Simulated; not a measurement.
# Single-point calculation of ZrS

The run: single-point calculation of ZrS (slab, 10 atoms in the cell). Method and program: DFT PBEsol, scalar-relativistic, plane waves, PAW, no spin polarisation.

The structure derives from an entry of the Crystallography Open Database. It belongs to a series of runs on one base structure; here: (1 0 0) slab cut from the bulk. Figures and captions count atoms from 1; the log counts them from 0 in places.

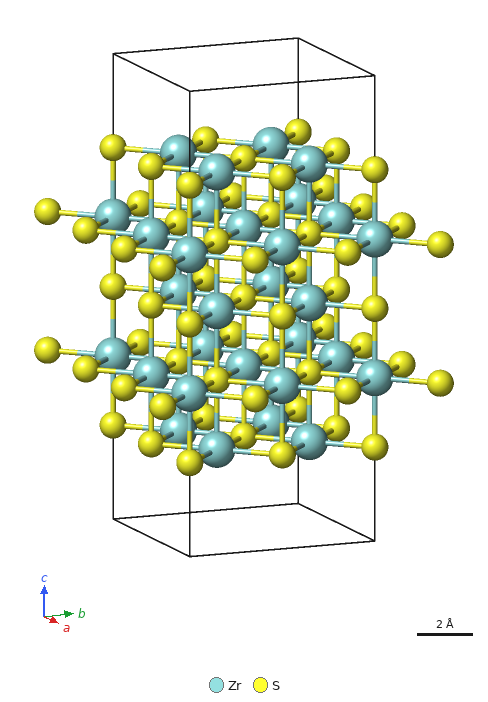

*The structure as given in the input (ball-and-stick view of the 2 × 2 repeat of the cell, with the vacuum cut short, seen slightly off an axis; bonded neighbours outside the cell are drawn too).*

Results in brief

- outcome: converged
- electrons treated: 90
- free energy: −25081.3343 eV
- work function, top face: 3.18 eV
- work function, bottom face: 3.18 eV
- Fermi energy: 6.263 eV
- gap on the k-point mesh: none (metallic)
- work function (upper face): 3.18 eV
- largest force (length of the vector): 1.960 eV/Å
- hardware: 1 thread of Intel Xeon @ 2.50GHz (Skylake/Cascade Lake), 189 GiB of memory available, shared host
- wall time: 1.7 min
- peak memory: 0.65 GiB

Notes

Warnings of the run: the exchange-correlation potential is rough where the density is thin.

Input file
```yaml
crystal:
  lattice:
    - [3.6530201928, 0.0, 0.0]
    - [0.0, 3.6530201928, 0.0]
    - [0.0, 0.0, 25.3323014004]
  atoms:
    - { symbol: Zr, position: [0.5, 0.5, 0.2960646915] }
    - { symbol: S, position: [0.0, 0.0, 0.2960646915] }
    - { symbol: Zr, position: [0.0, 0.0, 0.3980323458] }
    - { symbol: S, position: [0.5, 0.5, 0.3980323458] }
    - { symbol: Zr, position: [0.5, 0.5, 0.5] }
    - { symbol: S, position: [0.0, 0.0, 0.5] }
    - { symbol: Zr, position: [0.0, 0.0, 0.6019676542] }
    - { symbol: S, position: [0.5, 0.5, 0.6019676542] }
    - { symbol: Zr, position: [0.5, 0.5, 0.7039353085] }
    - { symbol: S, position: [0.0, 0.0, 0.7039353085] }
basis:
  ecutwfc: 420
kpoints:
  mp_grid: { grid: [10, 10, 1] }
hamiltonian:
  xc: pbesol
scf:
  occupations: { method: gaussian, width: 0.1 }
output:
  forces: true
  stress: true
  eigenvalues: true
  write_density: true
  write_potential: true
  elf: true
  volumetric_format: npy
efield:
  axis: 3
  dipole_correction: true
  ramp_width: 0.04
```

Command:
```bash
dft run input.yaml --threads 1 --pin off --max-ram 2560MiB --backend cpu --events-out ev --progress --plain --runs-dir out
```

What the program printed
```
Engine: dft, x86_64-unknown-linux-gnu
Pseudopotentials: kind: paw
Pseudopotential: Zr, paw, valence charge 12, recommended cutoff 420 eV (normal), Zr.paw
Pseudopotential: S, paw, valence charge 6, recommended cutoff 420 eV (normal), S.paw
Functional definition: PBEsol
  exchange = pbesol_x
  correlation = pbesol_c
Crystal: 10 atoms, lattice volume = 338.048 Å³
Basis set: ecut = 420 eV, 6597 PW (Γ), exchange–correlation on 50×50×360 points (8 copies of the dense FFT grid, shifted against one another)
Bands: 55, of which v1, the nominal top of the filled ones, is band 45 counted from 1 (44 counted from 0)
Symmetry: 8 space group operations
k-points: 21 of 100
Non-local potential: Zr, projectors of the file, l = 0: 3, l = 1: 2, l = 2: 2, l = 3: 2
Non-local potential: S, projectors of the file, l = 0: 2, l = 1: 2, l = 2: 2
PAW form: soft (Blöchl's): semilocal exchange-correlation on the pseudo side does not see the compensation charge
PAW frozen core: Zr, regenerated for the run's functional, and the local potential with it (the file was generated under x = pbe(κ = 0.804, μ = 0.2195149727645171), c = pbe(β = 0.06672455060314922))
PAW frozen core: S, regenerated for the run's functional, and the local potential with it (the file was generated under x = pbe(κ = 0.804, μ = 0.2195149727645171), c = pbe(β = 0.06672455060314922))
PAW one-centre angular grid: Zr, 590 points (default); XC on 64 Gauss nodes
PAW one-centre angular grid: S, 110 points (default); XC on 64 Gauss nodes
Initial density: superposition of atomic densities (neutral atoms: chi_scale 0, normalization atom), corrected by the library's trained network
Initial wavefunctions: pseudopotential atomic-orbital guess
Functional: x = pbesol(κ = 0.804, μ = 0.12345679012345678), c = pbesol(β = 0.046)
SCF iter   1: F=—  HF=-25081.541632 eV  |F-HF|=—  |Δ(HF+E_count)|=         —  Δρ=9.34e-3  dr2=6.94e0  ethr=1.77e-3  p=0.000 e·Å  D=6.54e-14 V/Å  ΔV_dip=-0.00 eV  dr2_dipole=2.43e-8  V_vac-E_F(+/−)=3.50/3.50 eV  ⟨swp⟩=8.5  Hψ=5231  notcnv=0
efield: sawtooth ramp at fractional position 0.9800 (placed from the atoms, in the widest stretch of the axis that holds none; the zero of the levels goes with the place), width 0.0400; the density the first Hamiltonian is built on has a dipole p = 0.000 e·Å; the dipole correction subtracts the counter field D = 6.54e-14 V/Å, which shifts the + side's vacuum level by -0.00 eV against the − side's; the planar-averaged density in the ramp window peaks in size at 6.5e-5 e/Å³
preconditioner: auto → LDOS  [metal: Δε(μ)=0.004 eV  Ē_g=7.704 eV  σ=0.100 eV  W_gap=0.02  n_scr=60 (ndim 8)  ℏωp=14.3 eV  f_vac=0.436  D(μ)=9.88/eV (n_scr^D=70)  β→1.0]
SCF iter   2: F=—  HF=-25081.343010 eV  |F-HF|=—  |Δ(HF+E_count)|=   1.99e-1  Δρ=3.36e-3  dr2=2.33e-1  ethr=1.77e-3  p=0.000 e·Å  D=2.93e-5 V/Å  ΔV_dip=-0.00 eV  dr2_dipole=1.01e-6  V_vac-E_F(+/−)=3.29/3.29 eV  ⟨swp⟩=2.2  Hψ=1630  notcnv=0  defer=49
SCF iter   3: F=—  HF=-25081.340648 eV  |F-HF|=—  |Δ(HF+E_count)|=   2.36e-3  Δρ=1.86e-3  dr2=5.13e-2  ethr=2.59e-4  p=0.000 e·Å  D=6.24e-6 V/Å  ΔV_dip=-0.00 eV  dr2_dipole=2.79e-7  V_vac-E_F(+/−)=3.23/3.23 eV  ⟨swp⟩=2.1  Hψ=1671  notcnv=0  defer=63
SCF iter   4: F=—  HF=-25081.334785 eV  |F-HF|=—  |Δ(HF+E_count)|=   5.86e-3  Δρ=2.96e-4  dr2=1.03e-3  ethr=5.70e-5  p=0.000 e·Å  D=5.63e-6 V/Å  ΔV_dip=-0.00 eV  dr2_dipole=1.14e-7  V_vac-E_F(+/−)=3.19/3.19 eV  ⟨swp⟩=2.0  Hψ=1625  notcnv=0  defer=63
SCF iter   5: F=—  HF=-25081.334766 eV  |F-HF|=—  |Δ(HF+E_count)|=   1.91e-5  Δρ=7.68e-5  dr2=2.84e-5  ethr=1.14e-6  p=0.000 e·Å  D=3.38e-6 V/Å  ΔV_dip=-0.00 eV  dr2_dipole=2.76e-8  V_vac-E_F(+/−)=3.18/3.18 eV  ⟨swp⟩=2.8  Hψ=1954  notcnv=0  defer=63
SCF iter   6: F=—  HF=-25081.334314 eV  |F-HF|=—  |Δ(HF+E_count)|=   4.53e-4  Δρ=2.46e-5  dr2=3.11e-6  ethr=3.16e-8  p=0.000 e·Å  D=1.18e-6 V/Å  ΔV_dip=-0.00 eV  dr2_dipole=3.25e-9  V_vac-E_F(+/−)=3.18/3.18 eV  ⟨swp⟩=2.5  Hψ=2145  notcnv=0  defer=58
SCF iter   7: F=—  HF=-25081.334315 eV  |F-HF|=—  |Δ(HF+E_count)|=   9.77e-7  Δρ=8.85e-6  dr2=7.33e-7  ethr=3.45e-9  p=0.000 e·Å  D=6.42e-7 V/Å  ΔV_dip=-0.00 eV  dr2_dipole=7.36e-10  V_vac-E_F(+/−)=3.18/3.18 eV  ⟨swp⟩=2.3  Hψ=1920  notcnv=0  defer=58
SCF iter   8: F=—  HF=-25081.334315 eV  |F-HF|=—  |Δ(HF+E_count)|=   1.63e-7  Δρ=2.99e-6  dr2=1.09e-7  ethr=8.15e-10  p=0.000 e·Å  D=1.99e-7 V/Å  ΔV_dip=-0.00 eV  dr2_dipole=2.78e-11  V_vac-E_F(+/−)=3.18/3.18 eV  ⟨swp⟩=2.6  Hψ=1835  notcnv=0  defer=58
SCF iter   9: F=-25081.334315 eV  HF=-25081.334315 eV  |F-HF|=7.90e-9  |Δ(HF+E_count)|=   1.27e-8  Δρ=1.21e-6  dr2=1.12e-8  ethr=1.11e-10  p=0.000 e·Å  D=4.18e-8 V/Å  ΔV_dip=-0.00 eV  dr2_dipole=4.10e-13  V_vac-E_F(+/−)=3.18/3.18 eV  ⟨swp⟩=21.0  Hψ=9790  notcnv=0
SCF 1 converged in 9 iterations: F = -25081.334315 eV  dr2 = 1.12e-8
  greatest PAW one-centre occupation: 0.996 electrons in one spin orbital (limit 2), on the Zr atom at site 8 (counted from 0), in its partial waves of l = 0
WARN: The output density's exchange-correlation potential varies sharply where the density is thin. Do not read a vacuum level from v_tot or v_xc, or from such a field of the output density. On a cell that repeats whose density bears no net charge and no dipole along the vacuum's axis use v_es (v_loc + v_h of the components); under efield.dipole_correction with no amplitude use v_es + v_field, which holds any external_charges[].barrier, or the levels of the report's work_function block, which leave it out; under a non-zero efield.amplitude the vacuum is tilted and has no level; on a cell that repeats and bears such a dipole with no correction it is tilted too, and efield.dipole_correction with no amplitude gives each side of its ramp a level where efield: is served; in a cell that repeats whose density bears a net charge (total_charge, or a fill off its count) it is curved and has none; of a slab under crystal.periodic whose density bears no net charge use v_es, which has a level on each side, short of where the two are joined; of another it falls or rises all the way out and has none; of a slab beside external_charges read slab_vacuum_level instead, which it has where they leave it neutral. The grid or the basis barely resolves most such structure, and the values can differ between equally converged runs; as a rule a tighter scf.convergence.dr2_threshold does not remove it. Where the density itself ripples (under the LDA too) a higher basis.ecutwfc lessens it. The files hold the spikes' plane waves up to the density's cutoff. Files: v_tot_of_output_density and the like, and their columns of v_z.tsv (output.write_potential); v_xc_of_output_density and the like, and their columns of v_comp_z.tsv (output.write_potential_components). Measured: with its Gaussian average of σ = 0.25 Å subtracted twice, the exchange-correlation potential is over 0.1 eV at 3939 of the grid points where the equally averaged density (valence and model cores) is under 1e-3 e/Å³, and 1.14 eV at the most among them, at an averaged density of 6.4e-7 e/Å³. The input density's (outcome.potential() and, of a run that writes arrays, v_tot and v_xc) is over 0.1 eV, so measured, at 2542 points of its own thin density, 1.55 eV at the most. See output.write_potential in the manual, Limitations
SCF converged after 9 iterations
Free energy (F): -25081.334315 eV
Harris-Foulkes:  -25081.334315 eV  (|F-HF|=7.90e-9)
Internal energy: -25081.285257 eV  (E = F + TS)
E sigma→0 (E₀):  -25081.309786 eV
Entropy (-TS):   -0.049058 eV (-4.906 meV/atom)
Fermi energy:    6.262836 eV
Dipole field:    D = -0.000001 V/Å  (p = -0.000001 e·Å, saw-weighted, corrected)
Work function:   Φ+ = 3.1758 eV   Φ− = 3.1758 eV
Levels:          The Fermi level and band energies are counted from a zero that moves with the ramp; work functions are not
--- Per-component energies (eV) ---
  E_band       = -1102.343409
  E_kinetic    = 2223.440552
  E_local      = -60575.109671  (includes V_loc(G=0)·N_el)
  E_nonlocal   = 548.443459
  E_hartree    = 29268.406574
  E_xc         = -1293.322105
  E_vxc        = -1402.826712  (∫ρ·V_xc dr)
  E_paw        = -17422.184427  (= ΣΔE_a)
  E_vpaw       = -433.093367  (= ΣTr[D̂ρ^β])
  E_aug_tail   = 0.000132  (compensation charges beyond the density's cutoff)
  E_efield     = 0.000000  (sawtooth field / dipole correction)
  E_vefield    = 0.000000  (∫n·V_field dr)
  E_ewald      = 22167.901881
  E_core_change = 1.138349  (= ΣΔE_core)
  E_smearing   = -0.049058  (= −TS)
  E_closure    = 0.000000  (closes the sum)
  Σ components = -25081.334315   (vs F -25081.334315, Δ=0.00e0)
--- Forces (eV/Å), atoms counted from 1 ---
  atom   1  Zr     0.00000000     0.00000000     1.96034214
  atom   2  S     -0.00000000     0.00000000    -1.37554057
  atom   3  Zr    -0.00000000     0.00000000    -0.11150806
  atom   4  S     -0.00000000     0.00000000    -0.69365043
  atom   5  Zr    -0.00000000     0.00000000     0.00000320
  atom   6  S     -0.00000000     0.00000000     0.00000101
  atom   7  Zr     0.00000000     0.00000000     0.11150384
  atom   8  S      0.00000000     0.00000000     0.69364682
  atom   9  Zr    -0.00000000     0.00000000    -1.96033859
  atom  10  S     -0.00000000     0.00000000     1.37554160
  max |Σ_I F_I| component: 9.71e-7 eV/Å
--- Stress (GPa, compression-positive) ---
       -1.939315       0.000000      -0.000000
        0.000000      -1.939315       0.000000
       -0.000000       0.000000      -0.892617
  P = ⅓ Tr σ = -1.5904 GPa (-15.904 kbar)
--- Band table (eV; the first three rows and the last of 21) ---
  k-point 0: bands = ["-43.6321", "-43.6321", "-43.5128", "-43.4153", "-43.4128", "-21.8232", "-21.8093", "-21.7584", "-21.6792", "-21.6792", "-21.6781", "-21.6781", "-21.6088", "-21.6088", "-21.5528", "-21.5136", "-21.5136", "-21.4918", "-21.4918", "-21.4846", "-9.6048", "-9.2198", "-8.8825", "-8.6216", "-8.5913", "-0.3370", "-0.3248", "0.4164", "1.2541", "1.7972", "1.7972", "1.8668", "1.8668", "2.1664", "2.1680", "2.1680", "2.5872", "2.5872", "2.7249", "2.8105", "2.8105", "3.1024", "3.6203", "4.1929", "4.6393", "5.2961", "5.2961", "5.5755", "5.6160", "5.8575", "6.1638", "6.3150", "6.3150", "6.4895", "6.5305"]
  k-point 1: bands = ["-43.6310", "-43.6310", "-43.5114", "-43.4142", "-43.4120", "-21.8180", "-21.8099", "-21.7683", "-21.7043", "-21.6973", "-21.6757", "-21.6748", "-21.6413", "-21.6047", "-21.5467", "-21.5322", "-21.5115", "-21.5038", "-21.4912", "-21.4816", "-9.5123", "-9.1330", "-8.8109", "-8.5447", "-8.5158", "-0.3671", "-0.3652", "0.3721", "1.0774", "1.2860", "1.3757", "1.5741", "1.6235", "1.7241", "1.8801", "1.8868", "2.1978", "2.2134", "2.2599", "2.4030", "3.3124", "3.6365", "4.0884", "4.5915", "4.9859", "5.2988", "5.3003", "5.7285", "6.0305", "6.2717", "6.3981", "6.4118", "6.6542", "6.7904", "6.9056"]
  k-point 2: bands = ["-43.6281", "-43.6281", "-43.5080", "-43.4115", "-43.4099", "-21.8168", "-21.8090", "-21.8015", "-21.7666", "-21.7407", "-21.7018", "-21.6668", "-21.6663", "-21.5935", "-21.5846", "-21.5622", "-21.5057", "-21.5018", "-21.4899", "-21.4858", "-9.2560", "-8.8945", "-8.6219", "-8.3339", "-8.3119", "-0.5668", "-0.5391", "0.1761", "0.2693", "0.7112", "0.7132", "1.0621", "1.0951", "1.1084", "1.1450", "1.3082", "1.3465", "1.6333", "1.6973", "1.8801", "4.2585", "4.5451", "4.9301", "5.3528", "5.4113", "5.4859", "5.6277", "6.0692", "6.2823", "6.3005", "6.9361", "7.1223", "7.3866", "7.6619", "7.7624"]
  k-point 20: bands = ["-43.6101", "-43.6101", "-43.4882", "-43.3936", "-43.3936", "-21.8525", "-21.8525", "-21.8467", "-21.8467", "-21.7868", "-21.7868", "-21.7474", "-21.7465", "-21.6802", "-21.6722", "-21.6722", "-21.6330", "-21.6330", "-21.5454", "-21.5344", "-8.8173", "-8.7088", "-8.6382", "-8.2233", "-8.1838", "-0.0050", "-0.0050", "0.1728", "0.1728", "0.3429", "0.5430", "0.5598", "0.5598", "1.0958", "1.0958", "1.2172", "1.6677", "1.6677", "1.8376", "2.2696", "3.2812", "3.2812", "4.5378", "4.5378", "5.9787", "5.9787", "6.8284", "7.3557", "7.4638", "7.4638", "7.4855", "7.9557", "8.0746", "8.5066", "8.5066"]
```

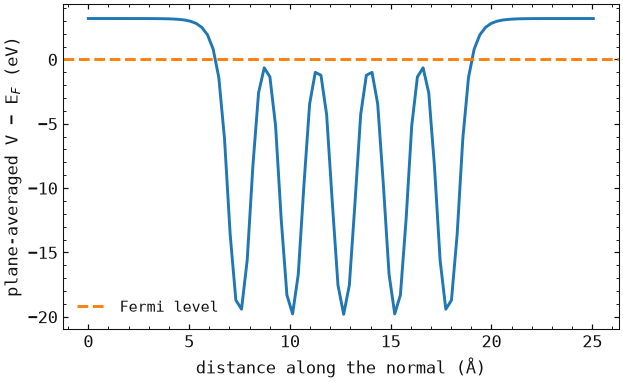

*Plane average of the electrostatic potential energy of an electron across the cell, from the Fermi level.*

The vacuum level lies 3.18 eV above the Fermi level.

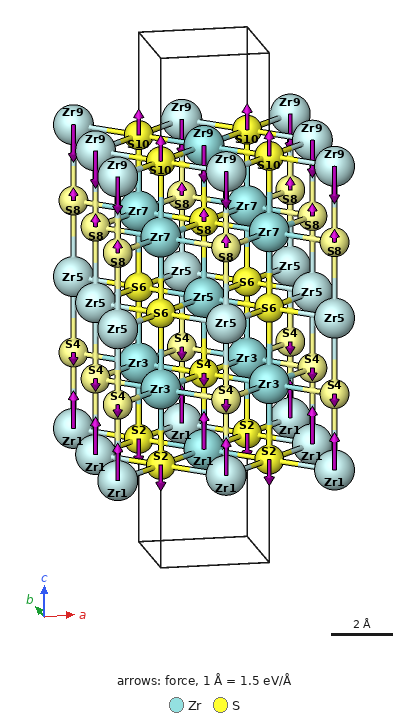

*Forces on the atoms as pink arrows (ball-and-stick view of the cell of the calculation, with the vacuum cut short, seen slightly off an axis; neighbours outside the cell are drawn fainter; atoms are numbered from 1 in the order of the input); the smallest are left out.*

The largest act on Zr1, Zr9 (1.96 eV/Å); S2, S10 (1.38 eV/Å); S4, S8 (0.69 eV/Å). The geometry is not a stationary point of this energy.

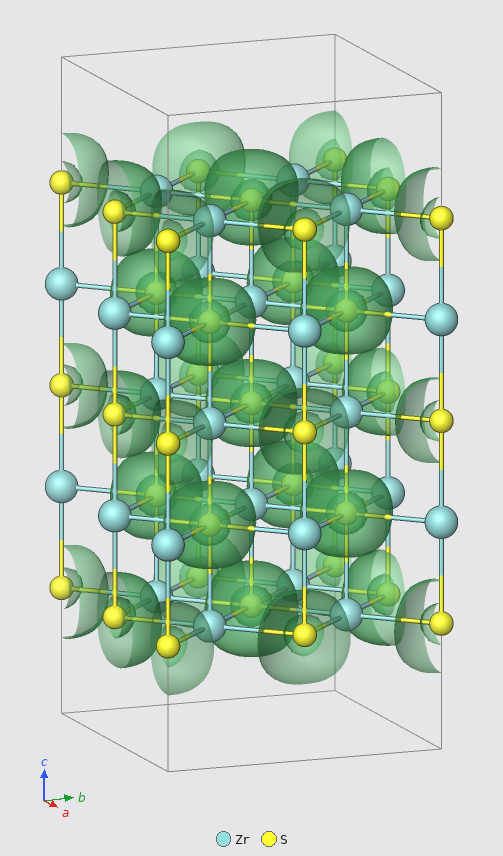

*Isosurface of the ELF at 0.65 (green), seen slightly off an axis. Only the valence region is drawn (cores and ρ < 0.01 e/Å³ removed). Sticks mark near contacts.*

Counts are for one cell; the picture repeats the cell along the surface. Along the contacts the grid gives the following. Zr–S (2.58 Å): the ELF is about 0.25 at the midpoint (a polar contact without a shared pair, in a metal). In a PAW calculation such maps are meaningful between the atoms, not at the nuclei.

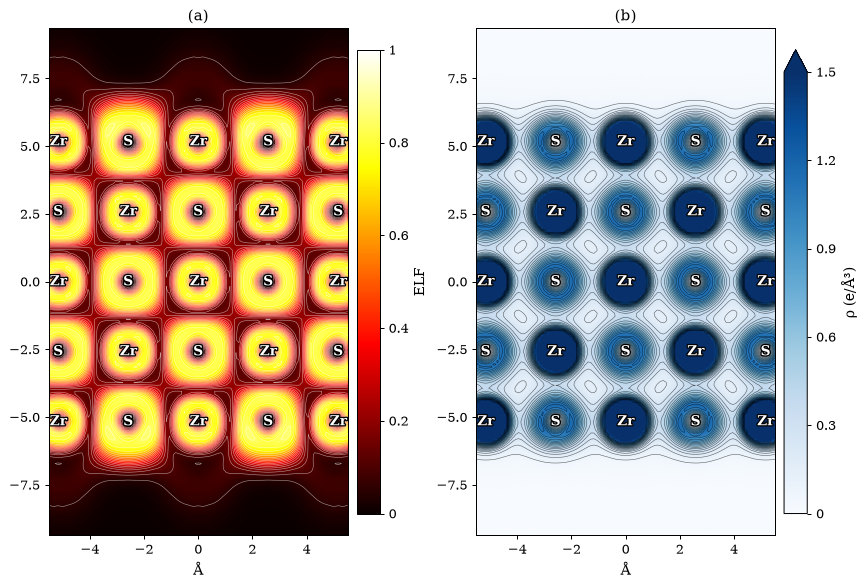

*(a) ELF; (b) valence electron density on the (11̄0) plane of the calculation cell, a cut from vacuum to vacuum.*

Atoms in the plane: Zr and S. Zr–S (2.58 Å): the density is about 0.37 e/Å³ at the midpoint; the ELF is about 0.25 at the midpoint; no shared pair; the contact is polar. The density dies away to nearly zero in the vacuum. The strong features right at Zr lie inside the PAW spheres (semicore, d or f shells) and say nothing about bonding.
